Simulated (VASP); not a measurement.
```
Ti O
1.0
     1.51550   -2.62492    0.00000
     1.51550    2.62492    0.00000
     0.00000    0.00000    3.23770
Ti O
1 1
Direct
  0.34886 0.63774 0.06800
  0.98447 0.02892 0.43200
```

Space group P1; changed on purpose from its base cell (all Ti atoms moved 0.5 A in one direction); not relaxed (largest force 1.0 eV/Å); computed pressure about −29 GPa in this cell.

All numbers below come from Kohn-Sham DFT of a periodic cell, LDA, VASP PAW LDA potentials, recommended (VASP 6.6.1).

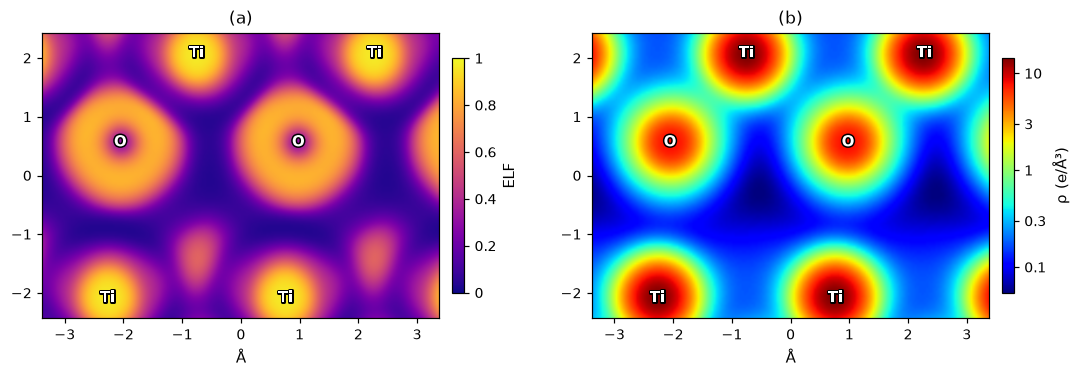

TiO. (a) electron localisation function; (b) valence pseudo-density on the (101) plane of the conventional cell.

In a PAW calculation such maps are meaningful between the atoms, not at the nuclei.

What does the map show?

The plane passes through Ti and O nuclei. Ti–O (1.99 Å): ρ is about 0.65 e/Å³ halfway; the ELF peaks at about 0.85 in the valence shell of O, 0.6 Å from its nucleus, and is about 0.20 at the midpoint; no shared electron pair shows on this line. Ti–O (2.31 Å): ρ at the midpoint is about 0.31 e/Å³; the ELF peaks at about 0.85 in the valence shell of O, 0.6 Å from its nucleus, and is about 0.10 at the midpoint: no localised pair shows between them. Between the atoms the lowest density in this plane is 0.05 e/Å³. The features right at Ti lie inside the PAW spheres, where the map follows smoothed inner orbitals and isn't to be read closely.

The VASP run behind this (2 atoms in its input) needed 37 s of wall time on one MPI rank of Intel Xeon 6975P-C (Granite Rapids). The command was `mpirun -np 1 vasp_std > vasp.out`. The host was shared with other jobs.
